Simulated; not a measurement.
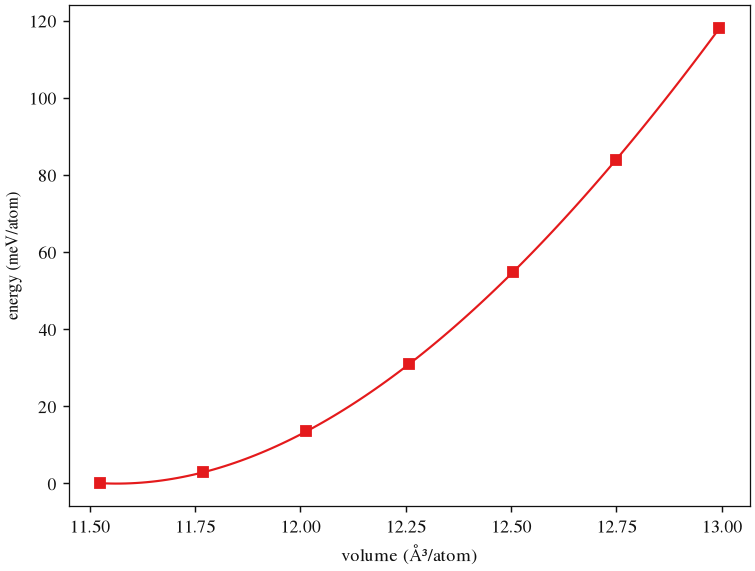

The picture above shows the energy against volume for TaNi₃, space group I4/mmm (No. 139).

The given structure:
```yaml
crystal:
  lattice:
    - [-1.81350, 1.81350, 3.72750]
    - [1.81350, -1.81350, 3.72750]
    - [1.81350, 1.81350, -3.72750]
  atoms:
    - { symbol: Ta, position: [0.00000, 0.00000, 0.00000] }
    - { symbol: Ni, position: [0.50000, 0.50000, 0.00000] }
    - { symbol: Ni, position: [0.25000, 0.75000, 0.50000] }
    - { symbol: Ni, position: [0.75000, 0.25000, 0.50000] }
```

Computed with an electronic-structure code: plane-wave DFT, collinear spins; energies at scaled volumes of the given cell, shape and fractions fixed, counted from the fit's minimum, third-order Birch-Murnaghan fit. Level: LDA, collinear spin.

- k mesh: 10×10×10
- occupations: Fermi–Dirac
- smearing width: 0.05 eV
- potentials: built-in PAW
- wave cutoff: 420 eV
- density cutoff: 1680 eV

This calculation gives: equilibrium volume 11.56 Å³/atom and bulk modulus 266 GPa.

Now the level changes from LDA to r2SCAN. The second calculation uses wave cutoff 500.0 eV. What happens?

The equilibrium volume rises from 11.56 to 12.01 Å³/atom (+3.9 %) and the bulk modulus falls from 266 to 243 GPa (−8.6 %).

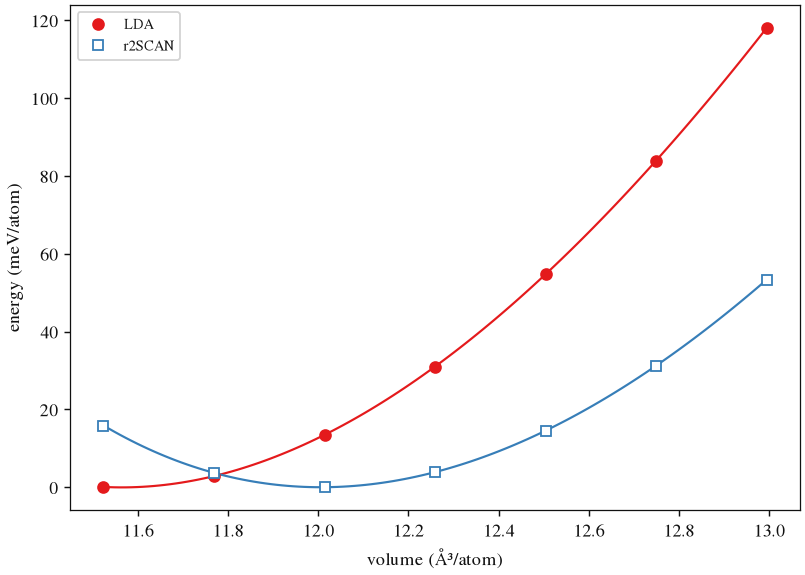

The two results together.

For LDA, limits of the calculation: the fit and the printed pressures may not fully agree, or the minimum may lie near the end of the range; the atomic fractions, and in a volume scan the shape, are frozen while scaling, which makes layered, chain and framework solids too stiff.

For r2SCAN, limits of the calculation: state may lie high; the atomic fractions, and in a volume scan the shape, are frozen while scaling, which makes layered, chain and framework solids too stiff.

V0 and the bulk modulus come from third-order Birch–Murnaghan fits.

Wall times with 4 atoms in the input: LDA single point (7 runs), 15 to 21 s each; r2SCAN single point (7 runs), 52 to 72 s each; LDA equation of state, 2.1 min; r2SCAN equation of state, 7 min. They ran on 2 threads of Arm Neoverse V2. Each time covers all that its run computed. The hosts were shared with other jobs. The program was a development build.
